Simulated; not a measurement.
## Bi2Te2Se: a changed input and its effect

System: Bi2Te2Se (R-3m, 5 atoms in the cell).
Method of run A: DFT, HSE06, plane waves, PAW, no spin polarisation.

The structure derives from a Materials Project entry. The geometry comes from this level: r2SCAN. Text and figures count atoms from 1; the logs count them from 0 in places.

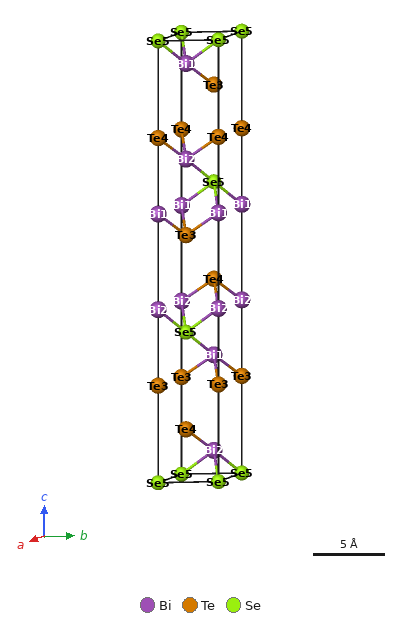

**Figure 1.** The structure as given in the input (ball-and-stick view of the cell 3 times as large as that of the calculation, set on its symmetry axes, seen slightly off an axis; atoms are numbered from 1 in the order of the input).

## Input, run A
```yaml
crystal:
  lattice:
    - [2.1626507978, 1.2486070202, 10.5954947173]
    - [-2.1626507978, 1.2486070202, 10.5954947173]
    - [0.0, -2.4972140405, 10.5954947173]
  atoms:
    - { symbol: Bi, position: [0.6081876668, 0.6081876668, 0.6081876668] }
    - { symbol: Bi, position: [0.3918123332, 0.3918123332, 0.3918123332] }
    - { symbol: Te, position: [0.2197648608, 0.2197648608, 0.2197648608] }
    - { symbol: Te, position: [0.7802351392, 0.7802351392, 0.7802351392] }
    - { symbol: Se, position: [0.0, 0.0, 0.0] }
kpoints:
  mp_grid: { grid: [4, 4, 4] }
  band_path:
    path:
      - [0.0, 0.0, 0.0]
      - [0.5, 0.5, 0.5]
      - [0.8240753199, 0.1759246801, 0.5]
      - [0.5, -0.1759246801, 0.1759246801]
      - [0.5, 0.0, 0.0]
      - [0.3379623401, -0.3379623401, 0.0]
      - [0.6620376599, 0.0, 0.3379623401]
      - [0.5, 0.0, 0.5]
    npoints: 1
hamiltonian:
  xc: hse06
scf:
  occupations: { method: fixed }
  n_extra_bands: 5
output:
  forces: true
  stress: true
  eigenvalues: true
```

Command:
```bash
dft run input.yaml --threads 4 --pin off --max-ram 9216MiB --backend cpu --events-out ev --progress --plain --runs-dir out
```

Hardware: 4 threads of Intel Xeon @ 2.50GHz (Skylake/Cascade Lake), 192 GiB of memory available, shared host.

## Output, shortened to warnings, some set-up lines, iterations and results (run A)
```
Warning: output.stress: scf.convergence.dr2_threshold = 1e-7 eV (the SCF's general default) is looser than the 5e-10 eV advised for a printed stress (1e-10 eV for each atom of the cell: 5). What an SCF threshold leaves in a stress goes as its square root, and in the free energy as the threshold itself, and one threshold admits the most on a small cell: of the crystals measured, under no hybrid …
Warning: output.stress: scf.exx.energy_threshold = 1e-6 eV is looser than the 5e-8 eV advised for a stress under a hybrid functional (1e-8 eV for each atom of the cell: 5). Every SCF of the exchange loop can meet its threshold on dr2 while the loop round them stops early: no threshold on dr2 bounds what that leaves in the stress. Set scf.exx.energy_threshold to 5e-8 eV or tighter. The threshold …
Basis set: ecut = 420 eV, 3383 PW (Γ), FFT grids on a1−a3, a2−a3, a3, exchange–correlation on 60×60×150 points (8 copies of the dense FFT grid, shifted against one another)
Symmetry: 12 space group operations
k-points: 13 of 64
Initial density: superposition of atomic densities (neutral atoms: chi_scale 0, normalization atom), corrected by the library's trained network
[...]
SCF iter   1: F=—  HF=-44223.609755 eV  |F-HF|=—  |Δ(HF+E_count)|=         —  Δρ=1.03e-3  dr2=2.81e-3  ethr=1.77e-3  ⟨swp⟩=6.8  Hψ=2268  notcnv=0
SCF iter   2: F=—  HF=-44223.614302 eV  |F-HF|=—  |Δ(HF+E_count)|=   4.55e-3  Δρ=8.52e-4  dr2=1.29e-2  ethr=3.60e-6  ⟨swp⟩=5.2  Hψ=2255  notcnv=0  defer=2
SCF iter   3: F=—  HF=-44223.613848 eV  |F-HF|=—  |Δ(HF+E_count)|=   4.54e-4  Δρ=7.15e-4  dr2=7.47e-3  ethr=3.60e-6  ⟨swp⟩=4.2  Hψ=1473  notcnv=0  defer=1
SCF iter   4: F=—  HF=-44223.613333 eV  |F-HF|=—  |Δ(HF+E_count)|=   5.15e-4  Δρ=3.36e-4  dr2=1.09e-3  ethr=3.60e-6  ⟨swp⟩=3.1  Hψ=1300  notcnv=0  defer=1
SCF iter   5: F=—  HF=-44223.613367 eV  |F-HF|=—  |Δ(HF+E_count)|=   3.39e-5  Δρ=1.20e-4  dr2=8.21e-5  ethr=1.10e-7  ⟨swp⟩=3.2  Hψ=2614  notcnv=0  defer=1
[... 12 lines ...]
SCF iter   2: F=—  HF=-44241.340240 eV  |F-HF|=—  |Δ(HF+E_count)|=   1.29e-6  Δρ=1.88e-5  dr2=5.33e-7  ethr=5.05e-9  ⟨swp⟩=4.0  Hψ=2080  notcnv=0
SCF iter   3: F=—  HF=-44241.340241 eV  |F-HF|=—  |Δ(HF+E_count)|=   1.07e-6  Δρ=1.02e-5  dr2=1.68e-7  ethr=4.22e-10  ⟨swp⟩=4.5  Hψ=1835  notcnv=0
SCF iter   4: F=—  HF=-44241.340241 eV  |F-HF|=—  |Δ(HF+E_count)|=   2.79e-8  Δρ=2.85e-6  dr2=9.57e-9  ethr=1.81e-10  ⟨swp⟩=3.0  Hψ=1374  notcnv=0
SCF iter   5: F=-44241.340241 eV  HF=-44241.340241 eV  |F-HF|=5.17e-10  |Δ(HF+E_count)|=   2.02e-8  Δρ=7.83e-7  dr2=1.32e-9  ethr=9.05e-12  ⟨swp⟩=5.3  Hψ=1874  notcnv=0  …
SCF 3 converged in 5 iterations: F = -44241.340241 eV  dr2 = 1.32e-9
  Residual-converged pass: ⟨swp⟩=3.8  Hψ=1665  notcnv=0  max |occ|·‖R‖ = 6.9e-7 eV (tolerance 7.0e-7 eV)  dr2=1.31e-9  dr2_onsite=1.58e-10  max |Δocc| = 0.0e0
hybrid outer 2: dexx = +1.304e-6 eV, tail = 3.13e-8 eV, Δε = 3.24e-3 eV (about 8.85e-5 eV left of the loop's levels), ΔF = 2.68e-3 eV/Å (tail 6.19e-4)
NSCF: frozen V_eff on 8 k-points
hybrid SCF converged: 2 outer / 13 inner (+6 warm-up), last move |dexx| = 1.30e-6 eV, tail = 3.13e-8 eV
Stability not checked: this state was not tested for a lower state beside it, because the functional holds exact exchange (a hybrid, or Hartree-Fock), whose exchange loop this test does not read (fock_operator; see scf.lower_state_search)
Free energy (F): -44241.340241 eV
Frozen-core exchange: fock
Harris-Foulkes:  -44241.340241 eV  (|F-HF|=5.17e-10)
Internal energy: -44241.340241 eV  (E = F + TS)
E sigma→0 (E₀):  -44241.340241 eV
Fermi energy:    7.627807 eV
--- Per-component energies (eV) ---
  E_band       = -1347.242081
  E_kinetic    = 1075.882568
  E_local      = -9057.260505  (includes V_loc(G=0)·N_el)
  E_nonlocal   = -93.276849
  E_hartree    = 4302.850408
  E_xc         = -527.051045
  E_vxc        = -476.270399  (∫ρ·V_xc dr)
  E_exx        = -228.001079  (= α·E_x^exact, valence–valence)
  E_paw        = -32479.712262  (= ΣΔE_a)
  E_vpaw       = -946.013107  (= ΣTr[D̂ρ^β])
  E_aug_tail   = -0.001843  (compensation charges beyond the density's cutoff)
  E_ewald      = -7233.640139
  E_core_change = -1.129495  (= ΣΔE_core)
  E_smearing   = -0.000000  (= −TS)
  E_closure    = 0.000001  (closes the sum)
  Σ components = -44241.340241   (vs F -44241.340241, Δ=-7.28e-12)
--- Forces (eV/Å), atoms counted from 1 ---
  atom   1  Bi     0.00000000     0.00000000    -0.11386725
  atom   2  Bi     0.00000000    -0.00000000     0.11386725
  atom   3  Te     0.00000000    -0.00000000     0.19173785
  atom   4  Te     0.00000000     0.00000000    -0.19173785
  atom   5  Se    -0.00000000     0.00000000    -0.00000000
  max |Σ_I F_I| component: 2.02e-18 eV/Å
--- Stress (GPa, compression-positive) ---
       -0.698814       0.000000       0.000000
        0.000000      -0.698814       0.000000
        0.000000       0.000000      -0.863120
  P = ⅓ Tr σ = -0.7536 GPa (-7.536 kbar)
```

For run B the input was changed thus:
```diff
-  mp_grid: { grid: [4, 4, 4] }
+  mp_grid: { grid: [8, 8, 8] }
-  xc: hse06
+  xc: lda
```

How does run B compare with run A?

The total energies belong to different methods, so their difference says nothing on which is more stable or more accurate. The gap on the mesh goes from 0.89 to 0.37 eV. The pressure goes from −0.75 to −2.65 GPa. The largest force goes from 0.192 to 0.114 eV/Å. The functional changes from HSE06 to LDA. The SCF takes 8 iterations against 19. The irreducible k-points go from 13 to 65. On the same kind of shared host run B took about 0.049 times as long.

## Output, shortened to warnings, some set-up lines, iterations and results (run B)
```
Basis set: ecut = 420 eV, 3383 PW (Γ), FFT grids on a1−a3, a2−a3, a3
Symmetry: 12 space group operations
k-points: 65 of 512
Initial density: superposition of atomic densities (neutral atoms: chi_scale 0, normalization atom), corrected by the library's trained network
[...]
SCF iter   1: F=—  HF=-43210.639937 eV  |F-HF|=—  |Δ(HF+E_count)|=         —  Δρ=3.93e-3  dr2=3.07e-2  ethr=1.77e-3  ⟨swp⟩=5.1  Hψ=9587  notcnv=0  defer=152
SCF iter   2: F=—  HF=-43210.632231 eV  |F-HF|=—  |Δ(HF+E_count)|=   7.71e-3  Δρ=2.10e-3  dr2=5.61e-3  ethr=3.93e-5  ⟨swp⟩=3.2  Hψ=4183  notcnv=0  defer=190
SCF iter   3: F=—  HF=-43210.631322 eV  |F-HF|=—  |Δ(HF+E_count)|=   9.09e-4  Δρ=9.87e-4  dr2=1.53e-3  ethr=7.20e-6  ⟨swp⟩=2.2  Hψ=3787  notcnv=0  defer=190
SCF iter   4: F=—  HF=-43210.631117 eV  |F-HF|=—  |Δ(HF+E_count)|=   2.05e-4  Δρ=1.80e-4  dr2=1.07e-4  ethr=1.96e-6  ⟨swp⟩=2.2  Hψ=5325  notcnv=0  defer=190
SCF iter   5: F=—  HF=-43210.631090 eV  |F-HF|=—  |Δ(HF+E_count)|=   2.66e-5  Δρ=6.50e-5  dr2=1.07e-5  ethr=1.37e-7  ⟨swp⟩=2.0  Hψ=5330  notcnv=0  defer=111
SCF iter   6: F=—  HF=-43210.630973 eV  |F-HF|=—  |Δ(HF+E_count)|=   1.17e-4  Δρ=1.86e-5  dr2=1.02e-6  ethr=1.37e-8  ⟨swp⟩=2.0  Hψ=5328  notcnv=0  defer=76
SCF iter   7: F=—  HF=-43210.630973 eV  |F-HF|=—  |Δ(HF+E_count)|=   3.32e-7  Δρ=5.54e-6  dr2=1.11e-7  ethr=1.31e-9  ⟨swp⟩=2.0  Hψ=3167  notcnv=0  defer=77
SCF iter   8: F=-43210.630973 eV  HF=-43210.630973 eV  |F-HF|=3.22e-9  |Δ(HF+E_count)|=   3.78e-8  Δρ=1.81e-6  dr2=9.89e-9  ethr=1.28e-10  ⟨swp⟩=12.4  Hψ=14795  notcnv=0
SCF 1 converged in 8 iterations: F = -43210.630973 eV  dr2 = 9.89e-9
NSCF: frozen V_eff on 8 k-points
SCF converged after 8 iterations
Free energy (F): -43210.630973 eV
Harris-Foulkes:  -43210.630973 eV  (|F-HF|=3.22e-9)
Internal energy: -43210.630973 eV  (E = F + TS)
E sigma→0 (E₀):  -43210.630973 eV
Fermi energy:    7.605279 eV
--- Per-component energies (eV) ---
  E_band       = -1200.984403
  E_kinetic    = 1084.854163
  E_local      = -9094.870823  (includes V_loc(G=0)·N_el)
  E_nonlocal   = -68.463281
  E_hartree    = 4302.099759
  E_xc         = -652.259842
  E_vxc        = -597.170691  (∫ρ·V_xc dr)
  E_paw        = -31551.913671  (= ΣΔE_a)
  E_vpaw       = -1129.535231  (= ΣTr[D̂ρ^β])
  E_aug_tail   = -0.002055  (compensation charges beyond the density's cutoff)
  E_ewald      = -7233.640139
  E_core_change = 3.564915  (= ΣΔE_core)
  E_smearing   = -0.000000  (= −TS)
  E_closure    = -0.000000  (closes the sum)
  Σ components = -43210.630973   (vs F -43210.630973, Δ=0.00e0)
--- Forces (eV/Å), atoms counted from 1 ---
  atom   1  Bi     0.00000000    -0.00000000     0.05521004
  atom   2  Bi     0.00000000     0.00000000    -0.05521004
  atom   3  Te     0.00000000    -0.00000000     0.11430543
  atom   4  Te     0.00000000     0.00000000    -0.11430543
  atom   5  Se     0.00000000     0.00000000    -0.00000000
  max |Σ_I F_I| component: 2.78e-17 eV/Å
--- Stress (GPa, compression-positive) ---
       -2.622365       0.000000       0.000000
        0.000000      -2.622365       0.000000
        0.000000       0.000000      -2.719237
  P = ⅓ Tr σ = -2.6547 GPa (-26.547 kbar)
```

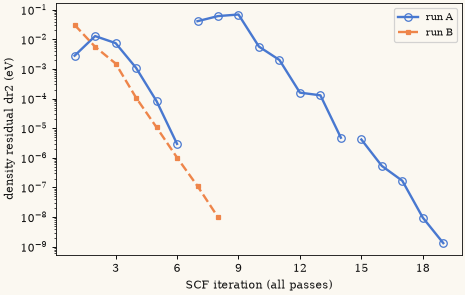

**Figure 2.** Convergence of the two runs: density residual dr2 against the SCF iteration. A break in a curve parts two SCF passes. Run A takes 19 iterations in all, and run B takes 8.

## The two runs side by side

```tsv
quantity	run A	run B
outcome	converged	converged
free energy per atom (eV)	−8848.2680	−8642.1262
gap on the mesh (eV)	0.89	0.37
pressure (GPa)	−0.75	−2.65
largest force (eV/Å)	0.192	0.114
SCF iterations	19	8
irreducible k-points	13	65
plane waves at Γ	3383	3383
wall time (shared host)	4.9 min	14 s
```

For both runs: Spin–orbit coupling is left out, which matters for Bi. For run A: Warnings: the exchange loop's threshold is looser than advised for the stress; the SCF threshold is looser than advised for the printed stress.
